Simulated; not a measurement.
# MoSe2: what the fields show

```
Mo Se
1.0
     3.25159    0.00000    0.00000
    -1.62579    2.81596    0.00000
     0.00000    0.00000   11.81204
Mo Se
2 4
Direct
  0.33333 0.66667 0.25000
  0.66667 0.33333 0.75000
  0.33333 0.66667 0.60921
  0.66667 0.33333 0.10921
  0.33333 0.66667 0.89079
  0.66667 0.33333 0.39079
```

Space group P6₃/mmc; changed on purpose from its base cell (shift of Se3 along [0 0 1], its symmetry partners moved alike: -0.050 A in the relaxed cell; c/a of the conventional cell at fixed volume 3.6327); not relaxed (largest force 0.5 eV/Å); computed pressure about −3 GPa in this cell; computed without spin polarisation; PAW files of the earlier set (soft_1).

All numbers below come from DFT LDA+D3(BJ), scalar-relativistic, plane waves, PAW.

Core electrons are frozen (PAW), and the valence fields are smoothed inside the atomic spheres.

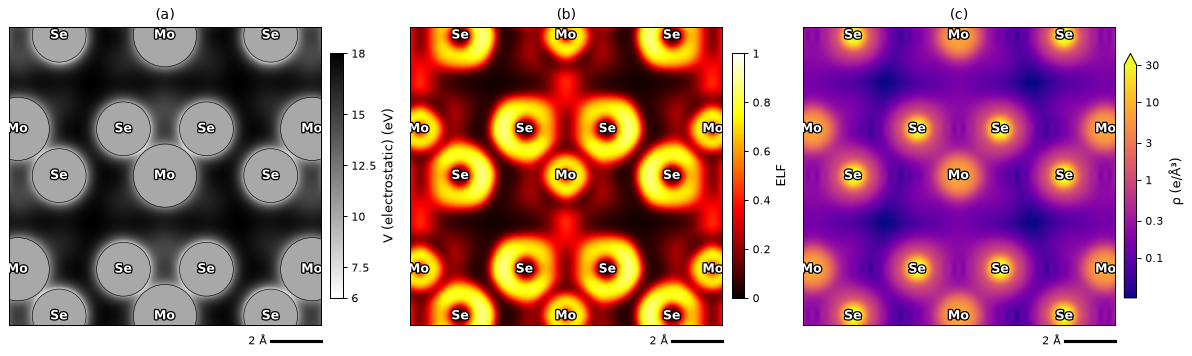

Figure 1. (a) electrostatic potential (local pseudopotential plus Hartree) felt by an electron; (b) electron localisation function; (c) valence electron density on the (110) plane of the conventional cell. Grey discs cover the atomic cores in the potential map.

**What does the map show?**

The section cuts through Mo and Se sites. Mo–Se (2.51 Å): ρ is about 0.54 e/Å³ halfway; the ELF is about 0.50 at the midpoint. Between the atoms the lowest density in this plane is 0.03 e/Å³. The features right at Mo lie inside the PAW spheres, where the map follows smoothed inner orbitals and isn't to be read closely. Outside the cores the potential energy rises away from the atoms and is highest about 2.3 Å from the nearest atoms; its zero is arbitrary.

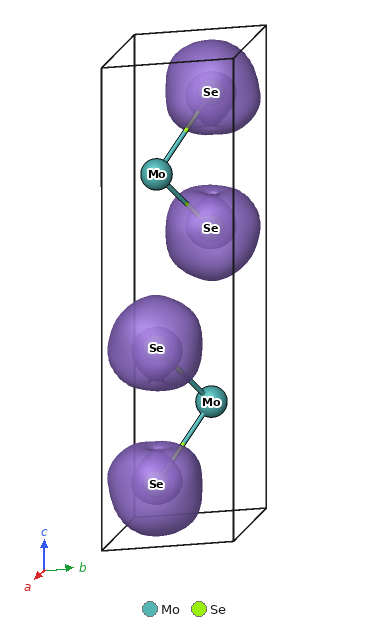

Figure 2. Isosurface of the electron localisation function at 0.65 (purple), seen slightly off an axis. Core shells and regions of very low density are left out. Sticks mark near contacts.

**Identify the bonds, lone pairs and shells in this picture.**

The ELF exceeds this value in four regions wrapped around Se (the valence shell of each), counted in one cell of 6 atoms. Regions shared between cells count once.

**Metal or insulator at this level of theory?**

It is gapped, with a Kohn–Sham gap of 0.29 eV on the k-point mesh (the band edges may lie off the mesh, which would make the gap smaller).

Cost: the LDA+D3(BJ) single point behind this (6 atoms in its input) took 24 s (wall time) on 2 threads of Arm Neoverse N1, with a peak memory of 0.54 GiB. Command: `dft run input.yaml --threads 2 --pin off --max-ram 4096MiB --backend cpu --events-out ev --progress --plain --runs-dir out`. The host was shared, so the time is rough. The program was a development build.
